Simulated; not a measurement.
## Geometry relaxation of Cu (part 2 of 2)

Continued. System: Cu (3 atoms in the cell). Method: DFT PBE, scalar-relativistic, plane waves, PAW, no spin polarisation; cutoff 420 eV, 18×18×18 k-mesh, Gaussian smearing of 0.1 eV. The structure was made by swapping elements on the sites of another compound; it need not be a known phase. It belongs to a series of runs on one base structure; here: Ag -> Cu on all its sites, cell and atoms relaxed.

Geometry of the input (Å; fractional positions):
```
1.2872  0.7432  6.2703
-1.2872  0.7432  6.2703
0.0000  -1.4863  6.2703
Cu 0.0000  0.0000  0.0000
Cu 0.7777  0.7777  0.7777
Cu 0.2223  0.2223  0.2223
```

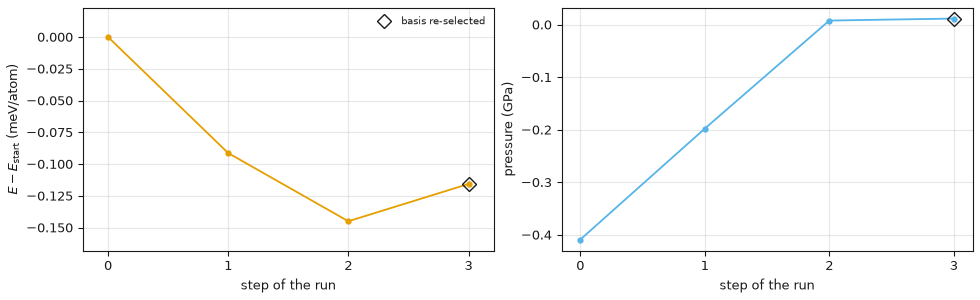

Progress of the relaxation, step by step (the first geometry is step 0 here and step 1 in the log). No atom moves by more than 0.005 Å relative to the cell. Over 2 geometry steps the energy falls by 0.1 meV per atom. The largest force component goes from 0.012 to 0.00069 eV/Å. The pressure goes from −0.41 to 0.01 GPa. A last SCF at the same geometry on a re-selected plane-wave basis shifts the energy by +0.0 meV per atom.

```
basis re-selected at this cell: Δ(F+E_penalty+E_count) = +8.718e-5 eV, ΔP = +0.004 GPa vs the last step (what re-selecting the basis moved, of the pressure what is left beyond the Pulay correction that the steps carried, after the strain that the cell walked since its last selection, with what the two solves' SCF thresholds leave and, on support functions, any second-order correction that the steps lacked; it is no measure of the basis error at this ecutwfc). This SCF's stress stands 1.43e-2 GPa from its target on what of the cell is left free (relax.cell.stress_tol is 1.00e-1 GPa) and its largest allowed force component is 6.89e-4 eV/Å (relax.f_tol is 1.00e-2 eV/Å): within both
SCF converged after 6 iterations
Free energy (F): -19875.509496 eV
Harris-Foulkes:  -19875.509496 eV  (|F-HF|=1.09e-11)
Internal energy: -19875.505046 eV  (E = F + TS)
E sigma→0 (E₀):  -19875.507271 eV
Entropy (-TS):   -0.004450 eV (-1.483 meV/atom)
Fermi energy:    16.449018 eV
--- Per-component energies (eV) ---
  E_band       = -1091.259829
  E_kinetic    = 899.389553
  E_local      = -12221.073451  (includes V_loc(G=0)·N_el)
  E_nonlocal   = 1169.787518
  E_hartree    = 5381.582002
  E_xc         = -268.436345
  E_vxc        = -346.395258  (∫ρ·V_xc dr)
  E_paw        = -4988.959129  (= ΣΔE_a)
  E_vpaw       = -1356.132914  (= ΣTr[D̂ρ^β])
  E_aug_tail   = 0.000762  (compensation charges beyond the density's cutoff)
  E_ewald      = -9847.795957
  E_smearing   = -0.004450  (= −TS)
  E_closure    = -0.000000  (closes the sum)
  Σ components = -19875.509496   (vs F -19875.509496, Δ=0.00e0)
--- Forces (eV/Å), atoms counted from 1 ---
  atom   1  Cu     0.00000000     0.00000000     0.00000000
  atom   2  Cu     0.00000000     0.00000000     0.00068906
  atom   3  Cu    -0.00000000    -0.00000000    -0.00068906
  max |Σ_I F_I| component: 4.63e-18 eV/Å
--- Stress (GPa, compression-positive) ---
        0.010331      -0.000000      -0.000000
       -0.000000       0.010331      -0.000000
       -0.000000      -0.000000       0.014288
  P = ⅓ Tr σ = 0.0117 GPa (0.117 kbar)
--- Band table (eV; the first three rows and the last of 580) ---
  k-point 0: bands = ["-96.0517", "-96.0323", "-96.0271", "-53.4473", "-53.4286", "-53.3787", "-53.3787", "-53.3634", "-53.3634", "-53.3587", "-53.3545", "-53.3545", "7.1844", "10.5473", "10.5508", "13.5103", "13.5103", "13.5187", "13.5304", "13.5382", "13.6175", "13.6175", "13.7127", "13.7127", "14.1776", "14.1776", "14.6618", "14.6618", "14.7468", "14.7468", "25.0209", "25.0573", "37.8842", "38.1570", "38.5826"]
  k-point 1: bands = ["-96.0515", "-96.0320", "-96.0269", "-53.4471", "-53.4282", "-53.3807", "-53.3793", "-53.3655", "-53.3641", "-53.3591", "-53.3568", "-53.3550", "7.2850", "10.5452", "10.7085", "13.3676", "13.4223", "13.5042", "13.5278", "13.5412", "13.6514", "13.6666", "13.7394", "13.7488", "14.1545", "14.1602", "14.6673", "14.7473", "14.7526", "14.8544", "24.8497", "25.3806", "36.1625", "37.0359", "37.3981"]
  k-point 2: bands = ["-96.0506", "-96.0312", "-96.0262", "-53.4463", "-53.4272", "-53.3863", "-53.3811", "-53.3713", "-53.3660", "-53.3638", "-53.3601", "-53.3563", "7.5837", "10.6922", "11.0093", "13.1475", "13.2377", "13.4253", "13.4808", "13.6279", "13.7317", "13.7492", "13.7502", "13.8100", "14.1063", "14.1241", "14.6789", "14.7497", "14.9345", "15.1683", "24.8132", "25.8746", "33.4331", "34.7901", "35.9672"]
  k-point 579: bands = ["-96.0514", "-96.0334", "-96.0262", "-53.4648", "-53.3915", "-53.3793", "-53.3793", "-53.3783", "-53.3615", "-53.3615", "-53.3558", "-53.3558", "8.1586", "8.1785", "11.4821", "13.3694", "13.3716", "13.5180", "13.5180", "13.6089", "13.6089", "13.6956", "13.6956", "14.3188", "14.3188", "14.4255", "14.4255", "14.8601", "14.8601", "15.5007", "20.2111", "33.0012", "33.0408", "37.6224", "37.9650"]
--- Relaxed structure (3 steps of the walk, 3 accepted, 1 SCFs on fresh bases) ---
  F+E_penalty+E_count = -19875.50949640 eV   max|allowed force component| = 6.891e-4 eV/Å   (the final SCF, on the basis selected at the relaxed cell)
  cell:  # Å, volume = 35.8783 Å³
    - [1.2841625180541767, 0.741411575481807, 6.2806064734682225]
    - [-1.2841625180541767, 0.741411575481807, 6.2806064734682225]
    - [-3.914629764599092e-33, -1.4828231509636125, 6.2806064734682225]
  atoms:
    - { symbol: Cu, position: [-3.842471999391927e-21, -3.8424719993919356e-21, -3.8424719993919544e-21] }
    - { symbol: Cu, position: [0.7776149082856921, 0.7776149082856921, 0.7776149082856922] }
    - { symbol: Cu, position: [0.22238509171430765, 0.22238509171430765, 0.22238509171430768] }
```

Trajectory as extended XYZ (Å, eV, eV/Å), 4 frames, from step=1 to step=4:
```
3
Lattice="1.2872 0.7432 6.2703 -1.2872 0.7432 6.2703 0.0000 -1.4863 6.2703" Properties=species:S:1:pos:R:3:forces:R:3 step=1 energy=-19875.50915 pressure_GPa=-0.41
Cu    0.0000    0.0000    0.0000    0.0000   0.0000   0.0000
Cu    0.0000    0.0000   14.6288    0.0000   0.0000  -0.0124
Cu    0.0000    0.0000    4.1821    0.0000   0.0000   0.0124
3
Lattice="1.2859 0.7424 6.2731 -1.2859 0.7424 6.2731 0.0000 -1.4848 6.2731" Properties=species:S:1:pos:R:3:forces:R:3 step=2 energy=-19875.50942 pressure_GPa=-0.20
Cu    0.0000    0.0000    0.0000    0.0000   0.0000   0.0000
Cu    0.0000    0.0000   14.6349    0.0000   0.0000  -0.0074
Cu    0.0000    0.0000    4.1844    0.0000   0.0000   0.0074
3
Lattice="1.2842 0.7414 6.2806 -1.2842 0.7414 6.2806 0.0000 -1.4828 6.2806" Properties=species:S:1:pos:R:3:forces:R:3 step=3 energy=-19875.50958 pressure_GPa=0.01
Cu    0.0000    0.0000    0.0000    0.0000   0.0000   0.0000
Cu    0.0000    0.0000   14.6517    0.0000   0.0000   0.0007
Cu    0.0000    0.0000    4.1901    0.0000   0.0000  -0.0007
3
Lattice="1.2842 0.7414 6.2806 -1.2842 0.7414 6.2806 0.0000 -1.4828 6.2806" Properties=species:S:1:pos:R:3:forces:R:3 step=4 energy=-19875.50950 pressure_GPa=0.01
Cu    0.0000    0.0000    0.0000    0.0000   0.0000   0.0000
Cu    0.0000    0.0000   14.6517    0.0000   0.0000   0.0007
Cu    0.0000    0.0000    4.1901    0.0000   0.0000  -0.0007
```

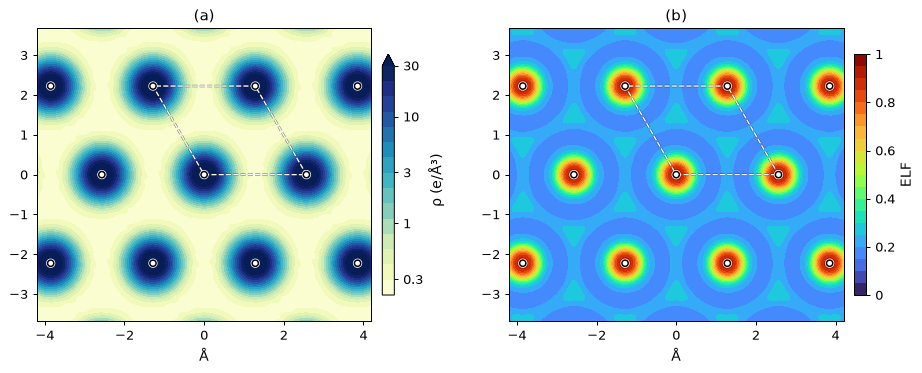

(a) valence charge density (pseudo); (b) electron localisation function on the (001) plane of the conventional cell. Circles mark the nuclei in the plane (Cu). Cu–Cu (2.57 Å): ρ at the midpoint is about 0.26 e/Å³; the ELF is about 0.20 at the midpoint; no shared electron pair. Away from the nuclei the density in this plane falls to 0.21 e/Å³ at its lowest. The strong features right at Cu lie inside the PAW spheres (semicore, d or f shells) and say nothing about bonding. In a PAW calculation such maps are meaningful between the atoms, not at the nuclei.

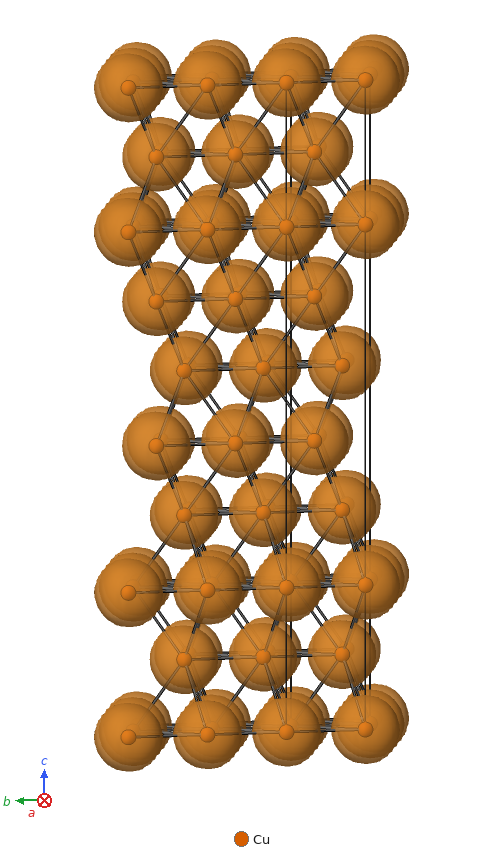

Isosurface of the valence pseudo-density at 0.4 e/Å³ (orange), seen at an oblique angle. Sticks mark near contacts. The outline is the cell set on symmetry axes. At this value the density breaks into separate islands; it holds about 90 % of the electrons treated as valence (semicore included). It is pinched off along the Cu–Cu (2.56 Å) contacts. On the grid the lowest density along these lines, outside the cores, is 0.27 e/Å³ (Cu–Cu, 2.56 Å).

Cost: the PBE cell relaxation behind this (3 atoms in its input) needed 3.3 min of wall time on one thread of Arm Neoverse V1, with a peak memory of 0.78 GiB. Launch command: `dft run input.yaml --threads 1 --pin off --max-ram 2560MiB --backend cpu --events-out ev --progress --plain --runs-dir out`. The host was shared, so the time is rough. The program was a development build.
